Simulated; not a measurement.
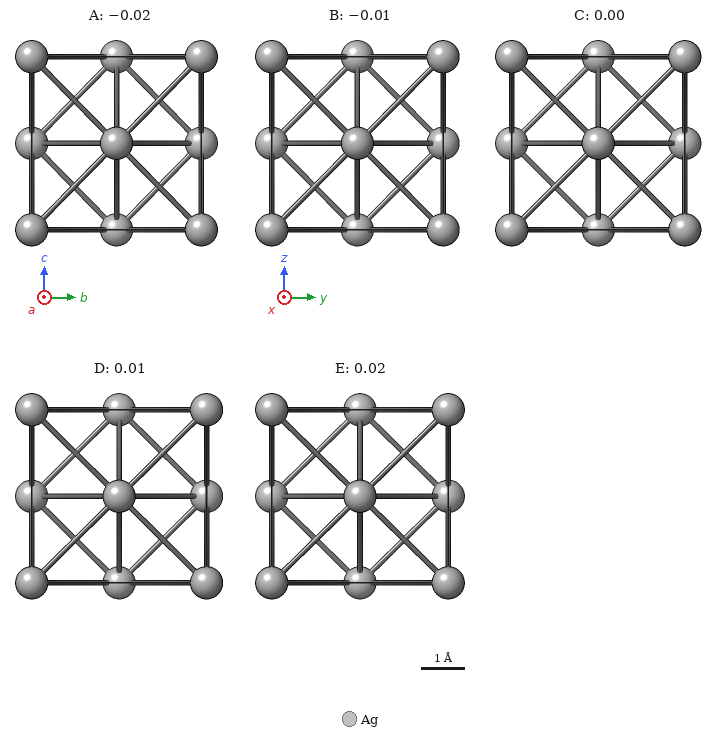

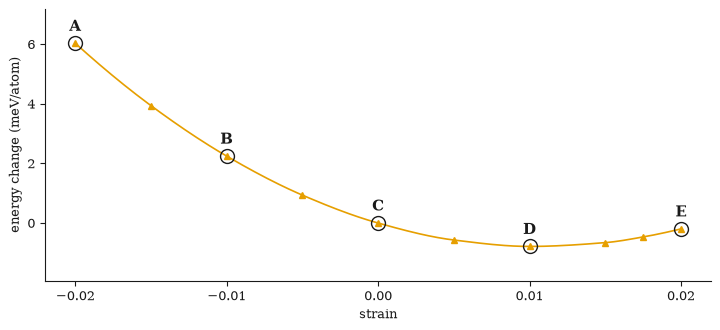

A scan of crystalline Ag (Fm-3m): the cell is strained along y alone, with the atoms kept at their fractional coordinates. x, y and z are the Cartesian axes of the input. The lettered frames are marked on the plot. The picture is a ball-and-stick view of the conventional cell (4 times the calculation's cell), seen along the a axis. Lengths and directions refer to the drawn axes.

All numbers below come from DFT r2SCAN, scalar-relativistic, plane waves, PAW. Set-up: plane-wave cutoff 500 eV; k-point mesh 20 × 20 × 20; occupations gaussian; smearing width 0.15 eV; no spin polarisation. Energies (free energies at the smearing named) are counted from the cell as listed in its source, which wasn't relaxed.

Question: Describe the profile.

Answer: Of the computed points the lowest is at the strain 0.01, −0.78 meV/atom. The unrelaxed reference is under a pressure of 1.4 GPa, which tilts the curve. The distortion takes the space group from Fm-3m to I4/mmm. At the strain −0.02 the cell of the drawing goes b 4.086 → 4.004 Å.

Cost: 10 of the runs behind this (r2SCAN single point) took 10 to 14 s of wall time each (median 12 s), on one thread of AMD EPYC 7R43 (Zen 3) or Intel Xeon Platinum 8488C (Sapphire Rapids). The hosts were shared, so the times are rough. The program was a development build.
